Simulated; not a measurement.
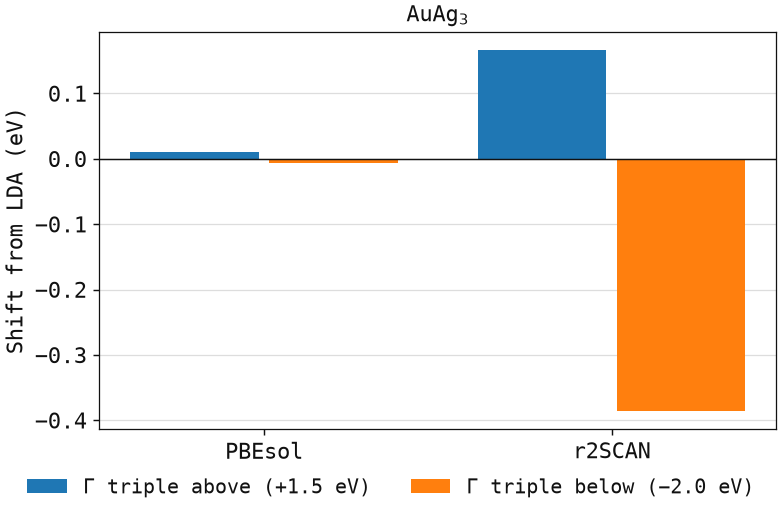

Levels near the Fermi level of AuAg$_{3}$, space group Pm-3m (No. 221), 4 atoms in the cell (cubic a = 4.111 Å), a metal, by three methods on one cell, as shifts from LDA. Each level is counted from the Fermi level of its run and named by k point, degeneracy (spin aside) and side; the legend gives its LDA energy. The cell is at −9 GPa in LDA.

Q: Which method departs most from LDA, and how?

A: r2SCAN: it moves Γ triple above by +0.17 eV and Γ triple below by −0.39 eV. At these levels the other method stays within 0.01 eV of LDA.

| method | Γ triple above (eV) | Γ triple below (eV) |
| --- | --- | --- |
| LDA | 1.54 | −2.00 |
| PBEsol | 1.55 | −2.01 |
| r2SCAN | 1.71 | −2.39 |

Settings. LDA: all-electron LAPW, 7×7×7 k mesh, Fermi-Dirac smearing of 0.05 eV. PBEsol: all-electron LAPW, 7×7×7 k mesh, Fermi-Dirac smearing of 0.05 eV. r2SCAN: all-electron LAPW, 7×7×7 k mesh, Fermi-Dirac smearing of 0.05 eV. No run carries moments or holds spin-orbit coupling.

Spin-orbit coupling is left out, which matters for Au. The cell comes from a database of computed structures, and whether it is the stable form of this composition wasn't checked. The Fermi levels are those of this mesh and smearing.

Wall-clock times with 4 atoms in the input: PBEsol single point, 19 s on 2 threads of Arm Neoverse V1; LDA band structure, 21 s on 2 threads of Intel Xeon Platinum 8259CL (Skylake/Cascade Lake); r2SCAN band structure, 26 s on 2 threads of Intel Xeon Platinum 8259CL (Skylake/Cascade Lake). Each time covers all that its run computed. The hosts were shared, and the program was a development build.
